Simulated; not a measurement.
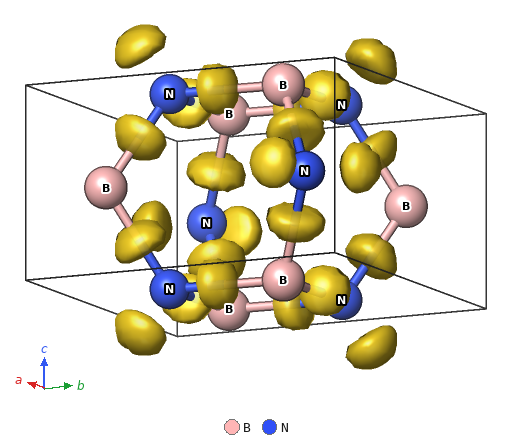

The picture shows: BN. Isosurface of the electron localisation function at 0.85 (yellow), seen at an oblique angle. Core shells and regions of very low density are left out. Sticks mark near contacts.

Space group P4₂/mnm; a point of a scan over the structure, not its minimum; a cell that goes back to a database of computed crystals (as listed there, or changed since), not necessarily the ambient phase; computed pressure about 38 GPa in this cell; PAW files of the earlier set (soft_1).

These are results of an electronic-structure code, DFT PBE, scalar-relativistic, plane waves, PAW, not measurements.

Where are the electrons localised?

The surface consists of 16 regions between bonded B–N atoms (shared pairs), counted in one cell of 8 atoms. Regions shared between cells count once.

Values along some short contacts:
B–N (1.49 Å): the ELF peaks at about 0.95 between the atoms: a shared but strongly polarised pair. B–N (1.55 Å): the ELF peaks at about 0.90 between the atoms, as expected for a polar covalent bond.

Does the calculation make it a metal, or give it a gap?

It is gapped, with a Kohn–Sham gap of 4.7 eV on the k-point mesh, an upper bound to the gap of this method.

Run time: the PBE single point behind this (8 atoms in its input) took 6.9 s of wall time on 2 threads of Arm Neoverse N1, with a peak memory of 0.34 GiB. The command was `dft run input.yaml --threads 2 --pin off --max-ram 4096MiB --backend cpu --events-out ev --progress --plain --runs-dir out`. The host was shared, and the program was a development build.
